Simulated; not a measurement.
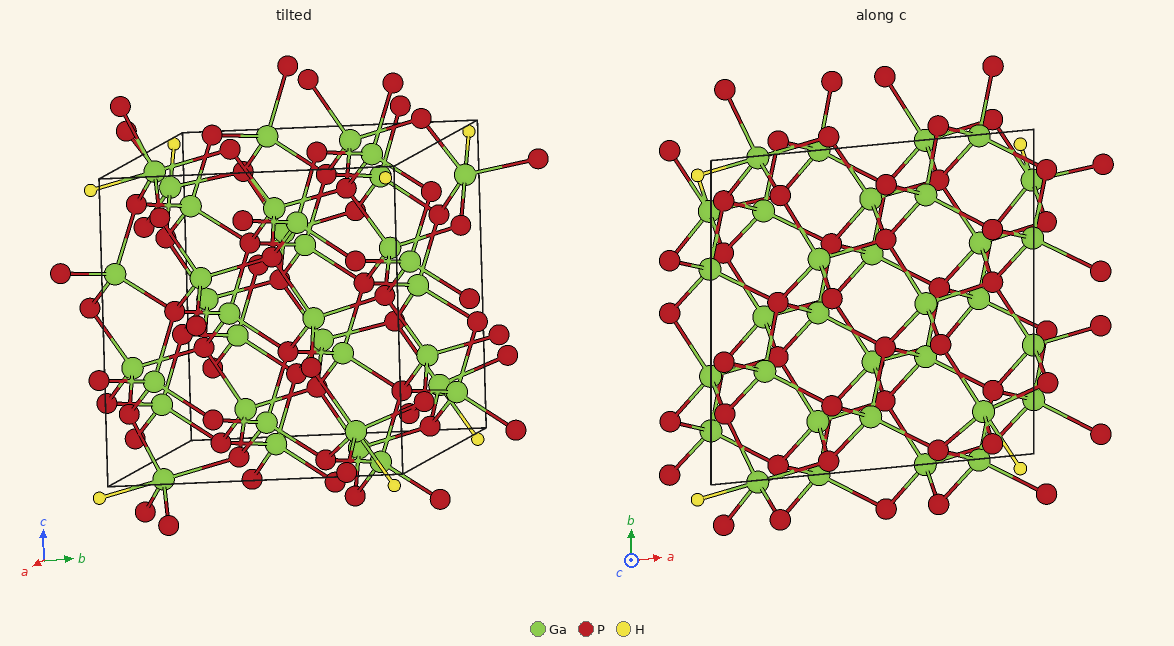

The figure gives a ball-and-stick picture of the atoms, viewed slightly off an axis and along the c axis. The lines enclose the simulation cell; boundary atoms appear with their images. Some atoms of the next cells are drawn as well.

Give a description of the structure.

The material is Ga$_{24}$P$_{24}$H. Its lattice is rhombohedral (trigonal R), its space group R3 (No. 146). Content of the cell: 24 Ga, 24 P, 1 H (Z = 1). Each P has four Ga in a distorted tetrahedral arrangement. The coordination shell of H holds three Ga in a trigonal pyramidal arrangement. The numbers of neighbours within bonding distance are Ga 4 to 5 (mean 4.1). The bonds build a three-dimensional framework.

Provenance: a structure listed in the Materials Project, repeated into a supercell with a point defect put in. The atoms were relaxed in a fixed cell with the program, DFT PBE, scalar-relativistic, plane waves, PAW.

The PBE relaxation behind this (49 atoms in its input) took 2.3 min on 4 threads of Intel Xeon 6975P-C (Granite Rapids), with a peak memory of 2.7 GiB. The host was shared with other jobs. The program was a development build.
